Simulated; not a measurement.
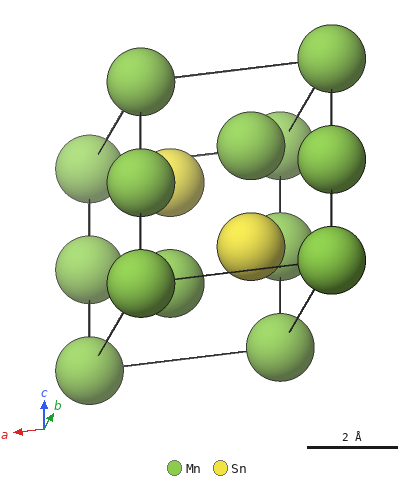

Spheres-only model, viewed from a general direction. Thin lines show the conventional unit cell, with boundary atoms drawn in all their periodic places.

The material is Mn2Sn. It belongs to space group P6_3/mmc (No. 194) and has a primitive hexagonal lattice. This arrangement goes by the name Ni₂In type. The cell has 6 atoms, namely 4 Mn, 2 Sn.

The structure was taken from a structure as deposited in the Crystallography Open Database. It was relaxed with DFT PBE, scalar-relativistic, plane waves, PAW.

Cost: the PBE cell relaxation behind this (6 atoms in its input) needed 3.3 min of wall time on one thread of Arm Neoverse V2, with a peak memory of 0.61 GiB. The host was shared, so the time is rough. The program was a development build.
